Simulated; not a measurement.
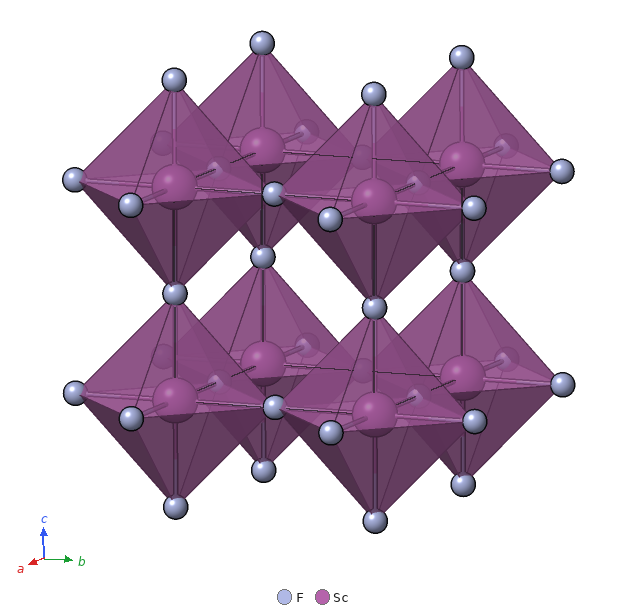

We look at a polyhedral model of the crystal slightly off an axis. The edges of the unit cell are marked. A few atoms beyond the faces are included.

ScF3, a = 4.013 Å, b = 4.013 Å, c = 4.013 Å, α = 89.52°, β = 89.52°, γ = 90.48°. Strictly the space group is R-3m (No. 166, within 0.01 Å). It is a distorted form of a primitive cubic structure, space group Pm-3m (No. 221) within 0.25 Å: ReO₃ type. The model was built from a structure based on an entry of the Crystallography Open Database. The cell was then strained or its atoms displaced on purpose. It was run through an electronic-structure code as a DFT input.

This one geometry was computed with an electronic-structure code (DFT, plane waves, PAW) at three levels of theory: r2SCAN, HSE06 and PBE. It was relaxed with r2SCAN and then strained.

Which level gives the highest pressure at this volume, and what does that say about its equilibrium volume?

Answer. Highest: PBE (3.6 GPa), which points to the largest equilibrium volume. Lowest, with the smallest volume: r2SCAN (1.3 GPa) and HSE06 (1.6 GPa). Levels within 0.5 GPa of each other can't be told apart.

How does the band gap change with the level of theory?

Answer. PBE: a gap of 6.34 eV, indirect; r2SCAN: a gap of 7.05 eV, indirect; HSE06: a gap of 8.87 eV, indirect.

Collect the results in a table.

Answer.
| level | cutoff (eV) | k-mesh of the run's cell | gap (eV) | pressure (GPa) |
| --- | --- | --- | --- | --- |
| r2SCAN | 500 | 6×6×6 | 7.05 | 1.3 |
| HSE06 | 420 | 4×4×4 | 8.87 | 1.6 |
| PBE | 420 | 6×6×6 | 6.34 | 3.6 |

Gaps are taken on the k-mesh, the band path or extra points of each run.

Wall times with 4 atoms in the input: PBE single point, 0.99 s; r2SCAN single point, 2.2 s; HSE06 single point, 20 s. They ran on 4 threads of Arm Neoverse V1. Launch command: `dft run input.yaml --threads 4 --pin off --max-ram 4608MiB --backend cpu --events-out ev --progress --plain --runs-dir out`. Each time covers all that its run computed. The hosts were shared with other jobs. The program was a development build.
